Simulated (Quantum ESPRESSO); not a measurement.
**Band-structure run, with input and output: CrI$_{2}$ (part 1 of 4)**

System: CrI$_{2}$ (Cmc2₁, 6 atoms in the cell).
Method: Kohn-Sham DFT of a periodic cell, PBEsol, GBRV 1.5 PBEsol, spin-polarised (Quantum ESPRESSO 7.5).

The structure derives from an entry of the Crystallography Open Database.

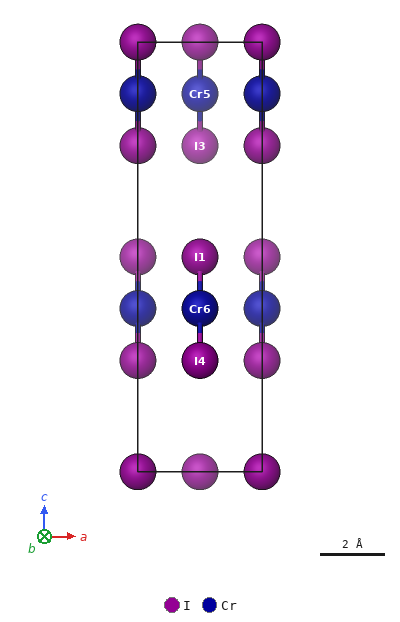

The input geometry (ball-and-stick view of the cell 2 times as large as that of the calculation, set on its symmetry axes, along the b axis; bonded neighbours outside the cell are drawn too; atoms are numbered from 1 in the order of the input). Near neighbours in the crystal (not all of them lie inside the picture): I has 1 Cr at 1.90 to 1.93 Å; Cr has 2 I at 1.90 to 1.93 Å.

**Input file**
```
&CONTROL
  calculation = 'scf'
  prefix = 'pwscf'
  outdir = './tmp'
  pseudo_dir = './pseudo'
  tprnfor = .true.
  tstress = .true.
  disk_io = 'low'
/
&SYSTEM
  ibrav = 0
  nat = 6
  ntyp = 2
  ecutwfc = 45
  ecutrho = 360
  nbnd = 41
  occupations = 'smearing'
  smearing = 'fd'
  degauss = 0.00367493
  nspin = 2
  starting_magnetization(1) = 0
  starting_magnetization(2) = 0.2143
/
&ELECTRONS
  conv_thr = 1.2d-09
  electron_maxstep = 120
  mixing_beta = 0.3
/
ATOMIC_SPECIES
I    126.9045 i_pbesol_v1.uspp.F.UPF
Cr    51.9961 cr_pbesol_v1.5.uspp.F.UPF
CELL_PARAMETERS angstrom
   1.9575000000   -3.7800000000    0.0000000000
   1.9575000000    3.7800000000    0.0000000000
   0.0000000000    0.0000000000   13.5530000000
ATOMIC_POSITIONS angstrom
I      1.9575000000    2.2150800000    6.7765000000
I      1.9575000000   -2.2150800000    0.0000000000
I      1.9575000000   -0.2268000000    3.2662730000
I      1.9575000000    0.2268000000   10.0427730000
Cr     1.9575000000   -1.2398400000    1.6263600000
Cr     1.9575000000    1.2398400000    8.4028600000
K_POINTS automatic
8 8 2 0 0 0
```

**File bands.in**
```
&CONTROL
  calculation = 'bands'
  prefix = 'pwscf'
  outdir = './tmp'
  pseudo_dir = './pseudo'
  disk_io = 'low'
  verbosity = 'high'
/
&SYSTEM
  ibrav = 0
  nat = 6
  ntyp = 2
  ecutwfc = 45
  ecutrho = 360
  nbnd = 41
  occupations = 'smearing'
  smearing = 'fd'
  degauss = 0.00367493
  nspin = 2
  starting_magnetization(1) = 0
  starting_magnetization(2) = 0.2143
/
&ELECTRONS
  conv_thr = 1d-08
  electron_maxstep = 120
  mixing_beta = 0.3
  diago_full_acc = .true.
/
ATOMIC_SPECIES
I    126.9045 i_pbesol_v1.uspp.F.UPF
Cr    51.9961 cr_pbesol_v1.5.uspp.F.UPF
CELL_PARAMETERS angstrom
   1.9575000000   -3.7800000000    0.0000000000
   1.9575000000    3.7800000000    0.0000000000
   0.0000000000    0.0000000000   13.5530000000
ATOMIC_POSITIONS angstrom
I      1.9575000000    2.2150800000    6.7765000000
I      1.9575000000   -2.2150800000    0.0000000000
I      1.9575000000   -0.2268000000    3.2662730000
I      1.9575000000    0.2268000000   10.0427730000
Cr     1.9575000000   -1.2398400000    1.6263600000
Cr     1.9575000000    1.2398400000    8.4028600000
K_POINTS crystal
60
 0.0000000000  0.0000000000  0.0000000000 1
 0.0396305006  0.0396305006  0.0000000000 1
 0.0792610013  0.0792610013  0.0000000000 1
 0.1188915019  0.1188915019  0.0000000000 1
 0.1585220026  0.1585220026  0.0000000000 1
 0.1981525032  0.1981525032  0.0000000000 1
 0.2377830038  0.2377830038  0.0000000000 1
 0.2774135045  0.2774135045  0.0000000000 1
 0.3170440051  0.3170440051  0.0000000000 1
 0.2113626701  0.3780293367  0.0000000000 1
 0.1056813350  0.4390146684  0.0000000000 1
 0.0000000000  0.5000000000  0.0000000000 1
 0.0000000000  0.5000000000  0.5000000000 1
 0.1056813350  0.4390146684  0.5000000000 1
 0.2113626701  0.3780293367  0.5000000000 1
 0.3170440051  0.3170440051  0.5000000000 1
 0.2818168934  0.2818168934  0.5000000000 1
 0.2465897817  0.2465897817  0.5000000000 1
 0.2113626701  0.2113626701  0.5000000000 1
 0.1761355584  0.1761355584  0.5000000000 1
 0.1409084467  0.1409084467  0.5000000000 1
 0.1056813350  0.1056813350  0.5000000000 1
 0.0704542234  0.0704542234  0.5000000000 1
 0.0352271117  0.0352271117  0.5000000000 1
 0.0000000000  0.0000000000  0.5000000000 1
 0.0000000000  0.0000000000  0.0000000000 1
-0.0625000000  0.0625000000  0.0000000000 1
-0.1250000000  0.1250000000  0.0000000000 1
-0.1875000000  0.1875000000  0.0000000000 1
-0.2500000000  0.2500000000  0.0000000000 1
-0.3125000000  0.3125000000  0.0000000000 1
-0.3750000000  0.3750000000  0.0000000000 1
-0.4375000000  0.4375000000  0.0000000000 1
-0.5000000000  0.5000000000  0.0000000000 1
-0.4634088010  0.5365911990  0.0000000000 1
-0.4268176020  0.5731823980  0.0000000000 1
-0.3902264031  0.6097735969  0.0000000000 1
-0.3536352041  0.6463647959  0.0000000000 1
-0.3170440051  0.6829559949  0.0000000000 1
-0.3170440051  0.6829559949  0.2500000000 1
-0.3170440051  0.6829559949  0.5000000000 1
-0.3475366709  0.6524633291  0.5000000000 1
-0.3780293367  0.6219706633  0.5000000000 1
-0.4085220026  0.5914779974  0.5000000000 1
-0.4390146684  0.5609853316  0.5000000000 1
-0.4695073342  0.5304926658  0.5000000000 1
-0.5000000000  0.5000000000  0.5000000000 1
-0.5000000000  0.5000000000  0.2500000000 1
-0.5000000000  0.5000000000  0.0000000000 1
 0.0000000000  0.0000000000  0.5000000000 1
-0.0500000000  0.0500000000  0.5000000000 1
-0.1000000000  0.1000000000  0.5000000000 1
-0.1500000000  0.1500000000  0.5000000000 1
-0.2000000000  0.2000000000  0.5000000000 1
-0.2500000000  0.2500000000  0.5000000000 1
-0.3000000000  0.3000000000  0.5000000000 1
-0.3500000000  0.3500000000  0.5000000000 1
-0.4000000000  0.4000000000  0.5000000000 1
-0.4500000000  0.4500000000  0.5000000000 1
-0.5000000000  0.5000000000  0.5000000000 1
```

Hardware: 2 threads of Arm Neoverse V2, 24 GiB of memory available, shared host.

Run as:
```bash
OMP_NUM_THREADS=1 mpirun -n 2 pw.x -nk 2 -in pw.in > pw.out
OMP_NUM_THREADS=1 mpirun -n 2 pw.x -nk 2 -in bands.in > bands.out
```

**What the program printed**
```
This program is part of the open-source Quantum ESPRESSO suite
     for quantum simulation of materials; please cite
         "P. Giannozzi et al., J. Phys.:Condens. Matter 21 395502 (2009);
         "P. Giannozzi et al., J. Phys.:Condens. Matter 29 465901 (2017);
         "P. Giannozzi et al., J. Chem. Phys. 152 154105 (2020);
          URL
     in publications or presentations arising from this work. More details at

     Message from routine setup:
     using ibrav=0 with symmetry is DISCOURAGED, use correct ibrav instead

     K-points division:     npool     =       2
     Subspace diagonalization in iterative solution of the eigenvalue problem:
     a serial algorithm will be used

     G-vector sticks info
     --------------------
     sticks:   dense  smooth     PW     G-vecs:    dense   smooth      PW
     Sum        1517     761    237               156123    55189    9893

     Using Slab Decomposition

     bravais-lattice index     =            0
     lattice parameter (alat)  =       8.0442  a.u.
     unit-cell volume          =    1353.4917 (a.u.)^3
     number of atoms/cell      =            6
     number of atomic types    =            2
     number of electrons       =        56.00
     number of Kohn-Sham states=           41
     kinetic-energy cutoff     =      45.0000  Ry
     charge density cutoff     =     360.0000  Ry
     scf convergence threshold =      1.2E-09
     mixing beta               =       0.3000
     number of iterations used =            8  plain     mixing
     Exchange-correlation= SLA  PW   PSX  PSC
                           (   1   4  10   8   0   0   0)

     celldm(1)=   8.044155  celldm(2)=   0.000000  celldm(3)=   0.000000
     celldm(4)=   0.000000  celldm(5)=   0.000000  celldm(6)=   0.000000

     crystal axes: (cart. coord. in units of alat)
               a(1) = (   0.459854  -0.887994   0.000000 )
               a(2) = (   0.459854   0.887994   0.000000 )
               a(3) = (   0.000000   0.000000   3.183859 )

     reciprocal axes: (cart. coord. in units 2 pi/alat)
               b(1) = (  1.087301 -0.563067  0.000000 )
               b(2) = (  1.087301  0.563067 -0.000000 )
               b(3) = ( -0.000000  0.000000  0.314084 )

     PseudoPot. # 1 for I  read from file:
     i_pbesol_v1.uspp.F.UPF
     Pseudo is Ultrasoft + core correction, Zval =  7.0
     Generated by new atomic code, or converted to UPF format
     Using radial grid of  893 points,  6 beta functions with:
                l(1) =   0
                l(2) =   0
                l(3) =   1
                l(4) =   1
                l(5) =   2
                l(6) =   2
     Q(r) pseudized with  8 coefficients,  rinner =    1.500   1.500   1.500
                                                       1.500   1.500

     PseudoPot. # 2 for Cr read from file:
     cr_pbesol_v1.5.uspp.F.UPF
     Pseudo is Ultrasoft + core correction, Zval = 14.0
     Generated by new atomic code, or converted to UPF format
     Using radial grid of  857 points,  6 beta functions with:
                l(1) =   0
                l(2) =   0
                l(3) =   1
                l(4) =   1
                l(5) =   2
                l(6) =   2
     Q(r) pseudized with  8 coefficients,  rinner =    0.950   0.950   0.950
                                                       0.950   0.950

     atomic species   valence    mass     pseudopotential
     I                 7.00   126.90450     I ( 1.00)
     Cr               14.00    51.99610     Cr( 1.00)

     Starting magnetic structure
     atomic species   magnetization
     I               0.000
     Cr              0.214

      4 Sym. Ops. (no inversion) found ( 2 have fractional translation)

   Cartesian axes

     site n.     atom                  positions (alat units)
         1        I      tau(   1) = (   0.4598542   0.5203647   1.5919297  )
         2        I      tau(   2) = (   0.4598542  -0.5203647   0.0000000  )
         3        I      tau(   3) = (   0.4598542  -0.0532797   0.7673101  )
         4        I      tau(   4) = (   0.4598542   0.0532797   2.3592398  )
         5        Cr     tau(   5) = (   0.4598542  -0.2912622   0.3820631  )
         6        Cr     tau(   6) = (   0.4598542   0.2912622   1.9739928  )

     number of k points=    42  Fermi-Dirac smearing, width (Ry)=  0.0037
                       cart. coord. in units 2pi/alat
        k(    1) = (   0.0000000   0.0000000   0.0000000), wk =   0.0078125
        k(    2) = (   0.0000000   0.0000000  -0.1570421), wk =   0.0078125
        k(    3) = (   0.1359126   0.0703833   0.0000000), wk =   0.0312500
        k(    4) = (   0.1359126   0.0703833  -0.1570421), wk =   0.0312500
        k(    5) = (   0.2718253   0.1407667   0.0000000), wk =   0.0312500
        k(    6) = (   0.2718253   0.1407667  -0.1570421), wk =   0.0312500
        k(    7) = (   0.4077379   0.2111500   0.0000000), wk =   0.0312500
        k(    8) = (   0.4077379   0.2111500  -0.1570421), wk =   0.0312500
        k(    9) = (  -0.5436505  -0.2815333   0.0000000), wk =   0.0156250
        k(   10) = (  -0.5436505  -0.2815333  -0.1570421), wk =   0.0156250
        k(   11) = (   0.2718253   0.0000000   0.0000000), wk =   0.0156250
        k(   12) = (   0.2718253   0.0000000  -0.1570421), wk =   0.0156250
        k(   13) = (   0.4077379   0.0703833   0.0000000), wk =   0.0312500
        k(   14) = (   0.4077379   0.0703833  -0.1570421), wk =   0.0312500
        k(   15) = (   0.5436505   0.1407667   0.0000000), wk =   0.0312500
        k(   16) = (   0.5436505   0.1407667  -0.1570421), wk =   0.0312500
        k(   17) = (  -0.4077379  -0.3519166   0.0000000), wk =   0.0312500
        k(   18) = (  -0.4077379  -0.3519166  -0.1570421), wk =   0.0312500
        k(   19) = (  -0.2718253  -0.2815333   0.0000000), wk =   0.0312500
        k(   20) = (  -0.2718253  -0.2815333  -0.1570421), wk =   0.0312500
        k(   21) = (  -0.1359126  -0.2111500   0.0000000), wk =   0.0312500
        k(   22) = (  -0.1359126  -0.2111500  -0.1570421), wk =   0.0312500
        k(   23) = (   0.0000000  -0.1407667   0.0000000), wk =   0.0156250
        k(   24) = (   0.0000000  -0.1407667  -0.1570421), wk =   0.0156250
        k(   25) = (   0.5436505   0.0000000   0.0000000), wk =   0.0156250
        k(   26) = (   0.5436505   0.0000000  -0.1570421), wk =   0.0156250
        k(   27) = (   0.6795631   0.0703833   0.0000000), wk =   0.0312500
        k(   28) = (   0.6795631   0.0703833  -0.1570421), wk =   0.0312500
        k(   29) = (  -0.2718253  -0.4223000   0.0000000), wk =   0.0312500
        k(   30) = (  -0.2718253  -0.4223000  -0.1570421), wk =   0.0312500
        k(   31) = (  -0.1359126  -0.3519166   0.0000000), wk =   0.0312500
        k(   32) = (  -0.1359126  -0.3519166  -0.1570421), wk =   0.0312500
        k(   33) = (   0.0000000  -0.2815333   0.0000000), wk =   0.0156250
        k(   34) = (   0.0000000  -0.2815333  -0.1570421), wk =   0.0156250
        k(   35) = (   0.8154758   0.0000000   0.0000000), wk =   0.0156250
        k(   36) = (   0.8154758   0.0000000  -0.1570421), wk =   0.0156250
        k(   37) = (  -0.1359126  -0.4926833   0.0000000), wk =   0.0312500
        k(   38) = (  -0.1359126  -0.4926833  -0.1570421), wk =   0.0312500
        k(   39) = (   0.0000000  -0.4223000   0.0000000), wk =   0.0156250
        k(   40) = (   0.0000000  -0.4223000  -0.1570421), wk =   0.0156250
        k(   41) = (  -1.0873010   0.0000000   0.0000000), wk =   0.0078125
        k(   42) = (  -1.0873010   0.0000000  -0.1570421), wk =   0.0078125

     Dense  grid:   156123 G-vectors     FFT dimensions: (  50,  50, 160)

     Smooth grid:    55189 G-vectors     FFT dimensions: (  36,  36, 120)

     Check: negative core charge=   -0.000002
     Generating pointlists ...
     new r_m :   0.1838 (alat units)  1.4782 (a.u.) for type    1
     new r_m :   0.1838 (alat units)  1.4782 (a.u.) for type    2

     Initial potential from superposition of free atoms

     starting charge      53.9996, renormalised to      56.0000

     negative rho (up, down):  7.568E-04 4.770E-04
     Starting wfcs are   36 randomized atomic wfcs +    5 random wfcs

     Self-consistent Calculation

     iteration #  1     ecut=    45.00 Ry     beta= 0.30
     Davidson diagonalization with overlap
     ethr =  1.00E-02,  avg # of iterations =  6.8

     negative rho (up, down):  2.839E-04 1.110E-03

     total energy              =    -609.53653160 Ry
     estimated scf accuracy    <       1.51645908 Ry

     total magnetization       =     4.52 Bohr mag/cell
     absolute magnetization    =     5.38 Bohr mag/cell

     iteration #  2     ecut=    45.00 Ry     beta= 0.30
     Davidson diagonalization with overlap
     ethr =  2.71E-03,  avg # of iterations =  2.3

     negative rho (up, down):  2.449E-04 1.625E-03

     total energy              =    -609.73451042 Ry
     estimated scf accuracy    <       1.38376887 Ry

     total magnetization       =     5.12 Bohr mag/cell
     absolute magnetization    =     5.20 Bohr mag/cell

     iteration #  3     ecut=    45.00 Ry     beta= 0.30
     Davidson diagonalization with overlap
     ethr =  2.47E-03,  avg # of iterations =  1.4

     negative rho (up, down):  0.000E+00 2.887E-03

     total energy              =    -609.89145922 Ry
     estimated scf accuracy    <       0.06971555 Ry

     total magnetization       =     5.70 Bohr mag/cell
     absolute magnetization    =     6.00 Bohr mag/cell

     iteration #  4     ecut=    45.00 Ry     beta= 0.30
     Davidson diagonalization with overlap
     ethr =  1.24E-04,  avg # of iterations =  6.7

     negative rho (up, down):  0.000E+00 3.731E-03

     total energy              =    -609.90593482 Ry
     estimated scf accuracy    <       0.02206478 Ry

     total magnetization       =     6.04 Bohr mag/cell
     absolute magnetization    =     6.28 Bohr mag/cell

     iteration #  5     ecut=    45.00 Ry     beta= 0.30
     Davidson diagonalization with overlap
     ethr =  3.94E-05,  avg # of iterations =  3.2

     negative rho (up, down):  0.000E+00 4.714E-03

     total energy              =    -609.91289170 Ry
     estimated scf accuracy    <       0.00715146 Ry

     total magnetization       =     6.09 Bohr mag/cell
     absolute magnetization    =     6.34 Bohr mag/cell

     iteration #  6     ecut=    45.00 Ry     beta= 0.30
     Davidson diagonalization with overlap
     ethr =  1.28E-05,  avg # of iterations =  2.8

     negative rho (up, down):  0.000E+00 5.376E-03

     total energy              =    -609.91395806 Ry
     estimated scf accuracy    <       0.00198812 Ry

     total magnetization       =     6.20 Bohr mag/cell
     absolute magnetization    =     6.45 Bohr mag/cell

     iteration #  7     ecut=    45.00 Ry     beta= 0.30
     Davidson diagonalization with overlap
     ethr =  3.55E-06,  avg # of iterations =  4.2

     negative rho (up, down):  0.000E+00 5.635E-03

     total energy              =    -609.91482269 Ry
     estimated scf accuracy    <       0.00040709 Ry

     total magnetization       =     6.31 Bohr mag/cell
     absolute magnetization    =     6.55 Bohr mag/cell

     iteration #  8     ecut=    45.00 Ry     beta= 0.30
     Davidson diagonalization with overlap
     ethr =  7.27E-07,  avg # of iterations =  2.9

     negative rho (up, down):  0.000E+00 5.752E-03

     total energy              =    -609.91511242 Ry
     estimated scf accuracy    <       0.00014155 Ry

     total magnetization       =     6.38 Bohr mag/cell
     absolute magnetization    =     6.62 Bohr mag/cell

     iteration #  9     ecut=    45.00 Ry     beta= 0.30
     Davidson diagonalization with overlap
     ethr =  2.53E-07,  avg # of iterations =  2.2

     negative rho (up, down):  0.000E+00 5.864E-03

     total energy              =    -609.91522079 Ry
     estimated scf accuracy    <       0.00005736 Ry

     total magnetization       =     6.45 Bohr mag/cell
     absolute magnetization    =     6.69 Bohr mag/cell

     iteration # 10     ecut=    45.00 Ry     beta= 0.30
     Davidson diagonalization with overlap
     ethr =  1.02E-07,  avg # of iterations =  2.3

     negative rho (up, down):  0.000E+00 5.997E-03

     total energy              =    -609.91525335 Ry
     estimated scf accuracy    <       0.00002018 Ry

     total magnetization       =     6.52 Bohr mag/cell
     absolute magnetization    =     6.75 Bohr mag/cell

     iteration # 11     ecut=    45.00 Ry     beta= 0.30
     Davidson diagonalization with overlap
     ethr =  3.60E-08,  avg # of iterations =  3.4

     negative rho (up, down):  0.000E+00 6.019E-03

     total energy              =    -609.91531102 Ry
     estimated scf accuracy    <       0.00000575 Ry

     total magnetization       =     6.59 Bohr mag/cell
     absolute magnetization    =     6.82 Bohr mag/cell

     iteration # 12     ecut=    45.00 Ry     beta= 0.30
     Davidson diagonalization with overlap
     ethr =  1.03E-08,  avg # of iterations =  2.7

     negative rho (up, down):  0.000E+00 6.049E-03

     total energy              =    -609.91531337 Ry
     estimated scf accuracy    <       0.00000144 Ry

     total magnetization       =     6.60 Bohr mag/cell
     absolute magnetization    =     6.83 Bohr mag/cell

     iteration # 13     ecut=    45.00 Ry     beta= 0.30
     Davidson diagonalization with overlap
     ethr =  2.58E-09,  avg # of iterations =  3.4

     negative rho (up, down):  0.000E+00 6.048E-03

     total energy              =    -609.91531404 Ry
     estimated scf accuracy    <       0.00000024 Ry

     total magnetization       =     6.60 Bohr mag/cell
     absolute magnetization    =     6.83 Bohr mag/cell

     iteration # 14     ecut=    45.00 Ry     beta= 0.30
     Davidson diagonalization with overlap
     ethr =  4.35E-10,  avg # of iterations =  3.6

     negative rho (up, down):  0.000E+00 6.050E-03

     total energy              =    -609.91531419 Ry
     estimated scf accuracy    <       0.00000002 Ry

     total magnetization       =     6.60 Bohr mag/cell
     absolute magnetization    =     6.83 Bohr mag/cell

     iteration # 15     ecut=    45.00 Ry     beta= 0.30
     Davidson diagonalization with overlap
     ethr =  2.75E-11,  avg # of iterations =  3.7

     negative rho (up, down):  0.000E+00 6.050E-03

     total energy              =    -609.91531421 Ry
     estimated scf accuracy    <          5.4E-09 Ry

     total magnetization       =     6.60 Bohr mag/cell
     absolute magnetization    =     6.83 Bohr mag/cell

     iteration # 16     ecut=    45.00 Ry     beta= 0.30
     Davidson diagonalization with overlap
     ethr =  9.69E-12,  avg # of iterations =  2.4

     negative rho (up, down):  0.000E+00 6.050E-03

     Magnetic moment per site  (integrated on atomic sphere of radius R)
     atom   1 (R=0.184)  charge=  1.5530  magn= -0.0073
     atom   2 (R=0.184)  charge=  1.5530  magn= -0.0073
     atom   3 (R=0.184)  charge=  1.5431  magn= -0.0079
     atom   4 (R=0.184)  charge=  1.5431  magn= -0.0079
     atom   5 (R=0.184)  charge= 11.0745  magn=  2.1771
     atom   6 (R=0.184)  charge= 11.0745  magn=  2.1771

     End of self-consistent calculation

 ------ SPIN UP ------------

          k = 0.0000 0.0000 0.0000 (  6895 PWs)   bands (ev):
```

Time and hardware: the PBEsol band structure behind this (6 atoms in its input) needed 12 min of wall time on 2 MPI ranks of Arm Neoverse V2. The machine was shared with other jobs, which can slow a run.
